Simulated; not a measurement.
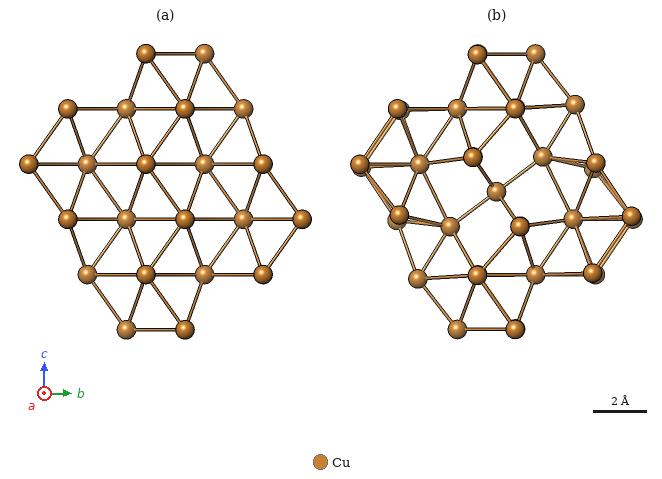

Left: perfect Cu. Right: the same region with one point defect, after relaxing the atoms in a supercell of 32 sites. Style: ball-and-stick. Shown: the atoms within 6.0 Å of one point, in a slice 3.4 Å thick across the line of sight, along the a axis.

The calculation used DFT PBE, scalar-relativistic, plane waves, PAW. (plane-wave cutoff 420 eV; k-point mesh 4 × 4 × 4; occupations gaussian; smearing width 0.1 eV; mesh shifted by (0.5, 0.5, 0.5); no spin polarisation) The cell is small and the k-mesh coarse, so the numbers are rough. The axes drawn are those of the host's conventional cell.

### Which defect is it?

An extra copper atom is put between the host's atoms (an interstitial).

The charge state of the cell is 0.

### How does the lattice respond?

The Cu atom starts at a place that has, in the undisturbed host, about 6 Cu at 1.82 Å around it and ends with 6 Cu at 2.20 to 2.21 Å. Of the host's atoms, a copper atom moves furthest from its site, by 0.40 Å. Relaxing the atoms from the host's sites lowers the energy by 10.40 eV. At a tolerance of 0.02 Å the relaxed supercell has space group C2/m.

Wall times, where recorded: PBE single point (32 atoms), 54 s; PBE relaxation (33 atoms), 8.1 min. They ran on 4 threads of Intel Xeon Platinum 8375C (Ice Lake). The times give a sense of scale, and aren't a controlled comparison. The machines were shared with other jobs. The program was a development build.
